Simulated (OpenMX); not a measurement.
# SiTe2: 7 runs along one coordinate

System: SiTe2 (P-3m1, 3 atoms in the cell).
Method: Kohn-Sham DFT of a periodic cell, PBE, OpenMX 2013 PBE set, no spin polarisation (OpenMX 3.8.5).

The 7 runs differ only in the geometry, by an even scaling of the cell at fixed fractional positions. The structure derives from a Materials Project entry.

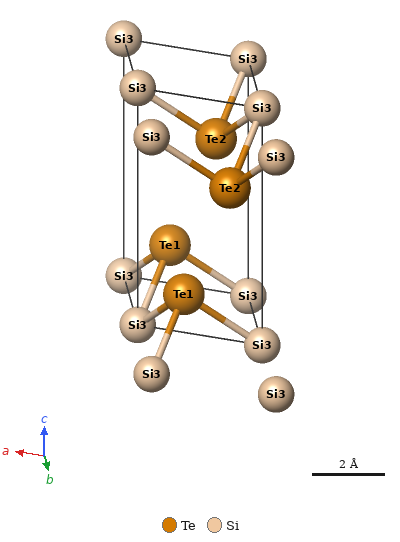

Figure 1. The structure of run 4 (ball-and-stick view of the cell of the calculation, repeated 1 × 2 × 1, seen at an oblique angle; atoms are numbered from 1 in the order of the input). An atom can appear more than once, as a periodic image.

## Input of run 4
```
System.CurrrentDirectory             ./
System.Name                          SiTe2
DATA.PATH                            ./DFT_DATA13
level.of.stdout                      1
level.of.fileout                     1
Species.Number                       2
<Definition.of.Atomic.Species
  Te  Te7.0-s3p2d2f1         Te_PBE13
  Si  Si7.0-s2p2d1           Si_PBE13
Definition.of.Atomic.Species>

Atoms.Number                         3
Atoms.SpeciesAndCoordinates.Unit     FRAC
<Atoms.SpeciesAndCoordinates
    1  Te    0.6666666667    0.3333333333    0.2265916000   8.000  8.000
    2  Te    0.3333333333    0.6666666667    0.7734084000   8.000  8.000
    3  Si    0.0000000000    0.0000000000    0.0000000000   2.000  2.000
Atoms.SpeciesAndCoordinates>

Atoms.UnitVectors.Unit               Ang
<Atoms.UnitVectors
     3.8004703723    0.0000000000    0.0000000000
    -1.9002351861    3.2913038887    0.0000000000
     0.0000000000    0.0000000000    7.0790864000
Atoms.UnitVectors>

scf.XcType                           GGA-PBE
scf.SpinPolarization                 off
scf.ElectronicTemperature            580.226
scf.energycutoff                     500.0
scf.maxIter                          100
scf.EigenvalueSolver                 band
scf.Kgrid                            9 9 5
scf.Mixing.Type                      rmm-diisk
scf.Init.Mixing.Weight               0.05
scf.Min.Mixing.Weight                0.001
scf.Max.Mixing.Weight                0.3
scf.Mixing.History                   25
scf.Mixing.StartPulay                8
scf.criterion                        1.0e-8
scf.stress.tensor                    on
MD.Type                              nomd
```

Command:
```bash
openmx SiTe2.dat -nt 1 > SiTe2.std
```

Run 6 has the same physical settings and fractional positions; its lattice vectors (Å) are:
```
   3.850482    0.000000    0.000000
  -1.925241    3.334615    0.000000
   0.000000    0.000000    7.172243
```

## Results, with one run withheld

| run | volume per atom (Å³) | free energy per atom, from the lowest run given (meV) |
| --- | --- | --- |
| 1 | 27.745 | 38.12 |
| 2 | 28.336 | 21.00 |
| 3 | 28.926 | 9.32 |
| 4 | 29.516 | 2.46 |
| 5 | 30.107 | 0.00 |
| 6 | 30.697 | ? |
| 7 | 31.287 | 6.36 |

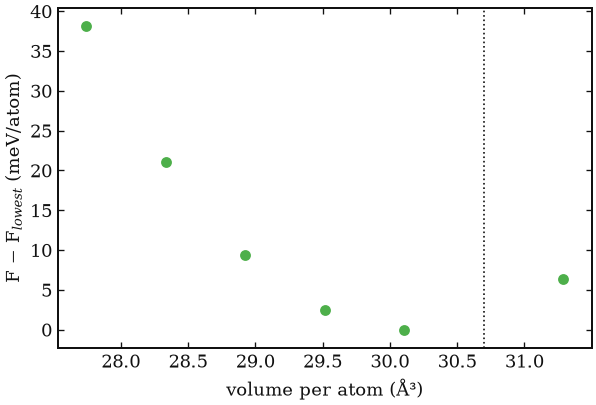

Figure 2. Free energy per atom of the runs given; the dotted line marks run 6.

What should run 6 give?

A cubic polynomial in V^(−2/3) (the Birch–Murnaghan form), fitted to the 6 runs given, misses them by at most 0.02 meV per atom. With x = V^(−2/3) − 0.10526 Å⁻², it reads F = 4.6374 + 4485.9 x + 1.0816e+06 x² + 2.4868e+06 x³ (meV per atom). At run 6 it gives 1.42 meV per atom, and the run itself gives 1.46. The fit has its minimum at 30.176 Å³ per atom, where V d²F/dV² gives 53.6 GPa. Cell shape and fractional positions are held, so this is the stiffness under even scaling; the relaxed bulk modulus wasn't computed and can be far lower in a crystal of layers, chains or molecules like this one.

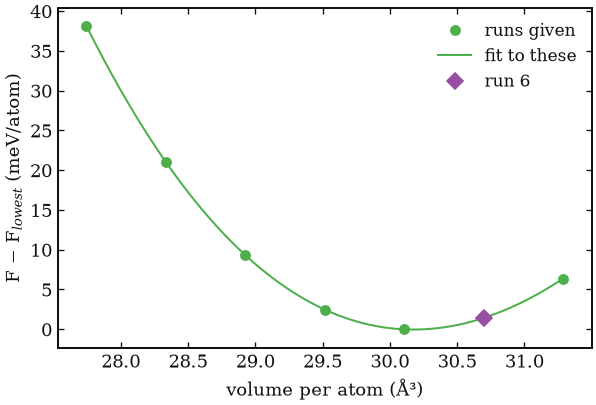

Figure 3. The fit and the withheld run.

## Some lines of the output (run 6)
```
[...]
  Cell_Volume =    621.458873738453 (Bohr^3)
        Total energy (Hartree) at MD = 1
   kloop=0
   kloop=1
   kloop=202
```

Notes: Points of doubt noted for this run: few d functions beyond semicore. With a small basis of atomic orbitals these values can differ much from converged plane-wave results.

Cost: 7 timed runs behind this (PBE single point; inputs of 3 atoms) took 3.5 to 5 min of wall time each (median 4.2 min), on one thread of Intel Xeon Platinum 8488C (Sapphire Rapids). The hosts were shared with other jobs, which can slow a run.
